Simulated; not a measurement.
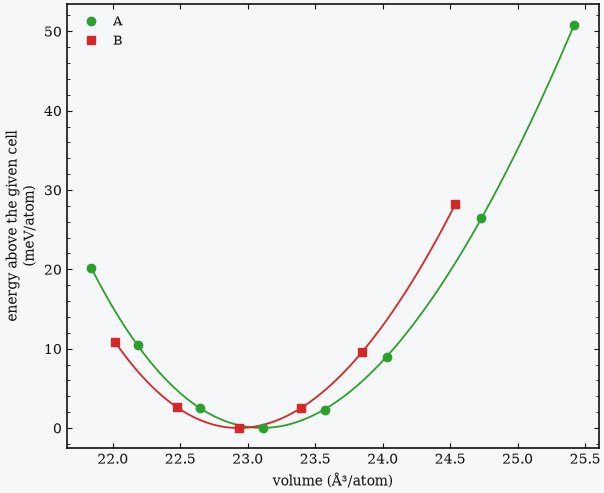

The figure compares two calculations of the energy against volume, each curve from its own zero. The first is for La₂O₃, space group P6/mmm (No. 191).

The cell holds 5 atoms.

How it was computed, with an electronic-structure code: plane-wave density functional theory, PAW datasets, Gaussian smearing 0.05 eV: equation of state, the given cell scaled in volume with shape and atoms relaxed at each volume; third-order Birch-Murnaghan fit. Level: PBE, no spin polarisation.

- PAW set: soft_2
- wave cutoff: 420 eV
- k mesh: 6×6×8
- symmetry use: detected

In the second, the level changes from PBE to r2SCAN, each curve being scaled from that level's own relaxed cell. The second calculation uses wave cutoff 500.0 eV and k mesh 4×4×8.

**Which of A and B is the second calculation, and what did the change do?**

B. The equilibrium volume falls from 23.11 to 22.93 Å³/atom (−0.8 %) and the bulk modulus rises from 84.0 to 89.3 GPa (+6.3 %).

For both, limits of the calculation: the potential is rough where the density is thin (voids or gaps).

V0 and the bulk modulus come from third-order Birch–Murnaghan fits.

Timing: 14 of the runs behind this (inputs of 5 atoms) took 9.9 to 24 s of wall time each (median 14 s), on 4 threads of AMD EPYC 7R13 (Zen 3) or Intel Xeon at 2.8 GHz (Skylake/Cascade Lake). The hosts were shared, and the program was a development build.
